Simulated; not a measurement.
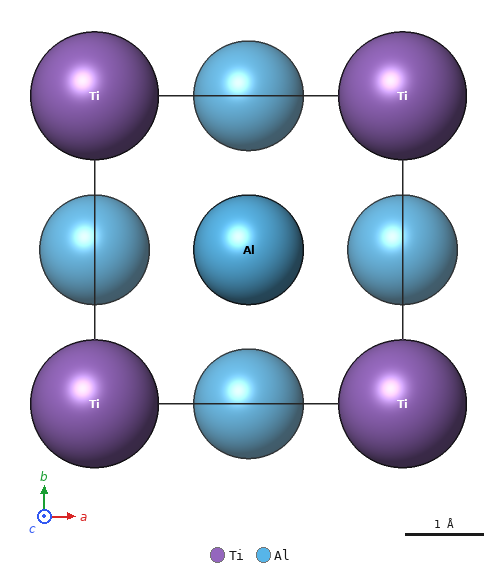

Crystalline TiAl3 (set up in Pm-3m), before the relaxation. Style: spheres-only. Shown: the cell of the calculation, along the c axis.

Theory: DFT PBE, scalar-relativistic, plane waves, PAW.

Input file:
```yaml
crystal:
  lattice:
    - [3.95567125, 0.0, 0.0]
    - [0.0, 3.95567125, 0.0]
    - [0.0, 0.0, 3.95567125]
  atoms:
    - { symbol: Ti, position: [0.0, 0.0, 0.0] }
    - { symbol: Al, position: [0.5, 0.5, 0.0] }
    - { symbol: Al, position: [0.5, 0.0, 0.5] }
    - { symbol: Al, position: [0.0, 0.5, 0.5] }
basis:
  ecutwfc: 420
kpoints:
  mp_grid: { grid: [10, 10, 10] }
hamiltonian:
  xc: pbe
scf:
  occupations: { method: gaussian, width: 0.1 }
output:
  forces: true
  stress: true
  eigenvalues: true
relax:
  adjacent_minimum: "off"
  f_tol: 0.005
  max_steps: 80
  cell: { stress_tol: 0.05 }
```

Run as
```bash
dft run input.yaml --threads 2 --pin off --max-ram 5120MiB --backend cpu --events-out ev --progress --plain --runs-dir out
```

Predict the outcome.

After 2 accepted moves (3 points after the start) the energy has fallen by 1.7 meV per atom. All forces vanish by symmetry, so only the cell relaxes. The pressure goes from 2.00 to 0.00 GPa. At 1 point the geometry stayed and the basis and grid were re-selected for the new cell (energy shift of 0.1 meV per atom at most each time). No atom moves by more than 0.005 Å relative to the cell. Cell: a = b = c 3.956 → 3.980 Å (+0.6 %). Volume +1.8 %. Among the contacts that change: Ti1–Al2 2.797 → 2.814 Å, Al2–Al3 2.797 → 2.814 Å. The space group stays Pm-3m (No. 221). The run took 6 s on 2 threads of Arm Neoverse V2 (shared host), peak memory 0.36 GiB.
